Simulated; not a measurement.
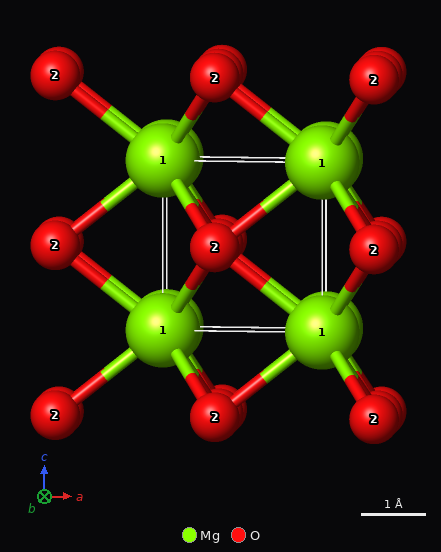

This is a symmetric starting cell of MgO. Style: ball-and-stick. Shown: the cell of the calculation, from a free direction.

All numbers below come from an electronic-structure code, DFT PBE, scalar-relativistic, plane waves, PAW. Settings: plane-wave cutoff 420 eV; k-point mesh 12 × 12 × 10; occupations gaussian; smearing width 0.02 eV; no spin polarisation.

Now this is done to it. The cell is strained by +6.7 % along c and +3.7 % across it (volume +14.7 %), the atoms keeping their fractional coordinates. No relaxation follows. The starting cell wasn't computed here and needn't be at equilibrium, so the pressure needn't be due to the change alone.

> What is the effect?

Near-neighbour distances before and after: Mg–O 2.162 → 2.267 Å. The space group stays P-6m2 (No. 187). The pressure is −14.7 GPa (not all of it need come from the change, since the unchanged cell can be under pressure at this level too). The principal stresses (compression positive) are −25.0 GPa along c and −9.5 GPa across it. All forces vanish by symmetry.

Drawn alike, the variant:

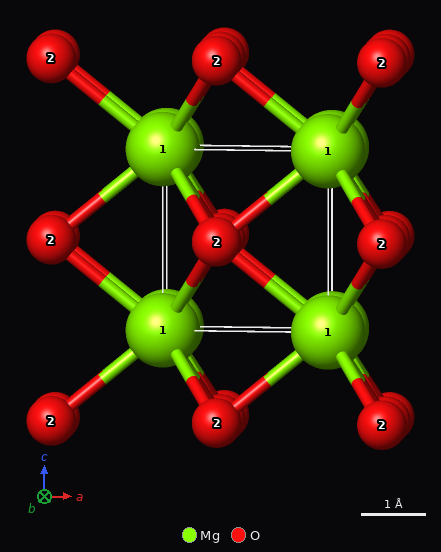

The PBE single point behind this (2 atoms in its input) needed 5.6 s (wall time) on one thread (processor not recorded). Launch command: `dft run input.yaml --threads 1 --pin off --max-ram 1331MiB --backend cpu --events-out ev --progress --plain --runs-dir out`. The program was a development build.
